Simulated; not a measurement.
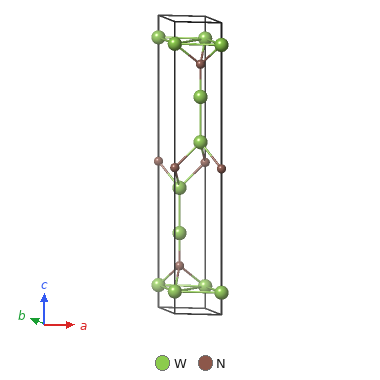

The system is W2N (P-3m1, No. 164; 9 atoms in the cell); the picture shows the reference structure. The cell is strained homogeneously, by one strain along x and y and another along z, with fractional coordinates fixed (x along [1 0 0], z along [0 0 1] of the conventional cell). First axis: strain along x and y. Second axis: strain along z. The grid has 5 × 5 points. Points are written as (first, second). All energies are given in meV/atom relative to the lowest grid point. Method: DFT PBEsol, scalar-relativistic, plane waves, PAW. Settings: cutoff 420 eV, k-mesh 18×18×4 in the order of the run's cell vectors, gaussian smearing 0.15 eV, no spin polarisation.

Its coordinates:

```xyz
9
Lattice="2.8025 0.0000 0.0000 -1.4012 2.4270 0.0000 0.0000 0.0000 17.4517" Properties=species:S:1:pos:R:3 pbc="T T T"
W     0.0000    0.0000    1.3251
W     0.0000    0.0000   16.1266
W     0.0000    1.6180    4.5814
W     1.4012    0.8090   12.8703
W     0.0000    1.6180    7.2879
W     1.4012    0.8090   10.1637
N     0.0000    0.0000    8.7258
N     0.0000    1.6180    2.6297
N     1.4012    0.8090   14.8220
```

Range: strain along x and y from −5.0 to 5.0 %; strain along z from −5.0 to 5.0 %.

### What landscape does the calculation give?

The lowest grid point is at (0.0 %, 0.0 %). No other kind of well shows on this grid. The highest grid point, (−5.0 %, −5.0 %), lies 336 meV/atom above the lowest. Round the minimum the valley is somewhat tilted: raising strain along x and y shifts the best value of strain along z downwards (coupling k₁₂/√(k₁₁k₂₂) about 0.4).

| strain along z ↓, strain along x and y → | −5.0 | −2.5 | 0.0 | 2.5 | 5.0 |
| --- | --- | --- | --- | --- | --- |
| 5.0 | 154 | 64 | 59 | 122 | 239 |
| 2.5 | 145 | 37 | 15 | 64 | 167 |
| 0.0 | 168 | 39 | 0 | 32 | 119 |
| −2.5 | 228 | 78 | 19 | 31 | 99 |
| −5.0 | 336 | 160 | 77 | 66 | 113 |

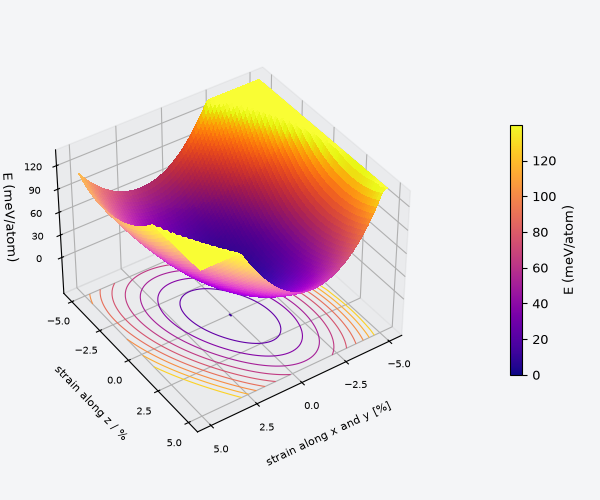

In the figure: a relief with its contours projected below, the highest walls cut off. Between grid points the surface is interpolated.
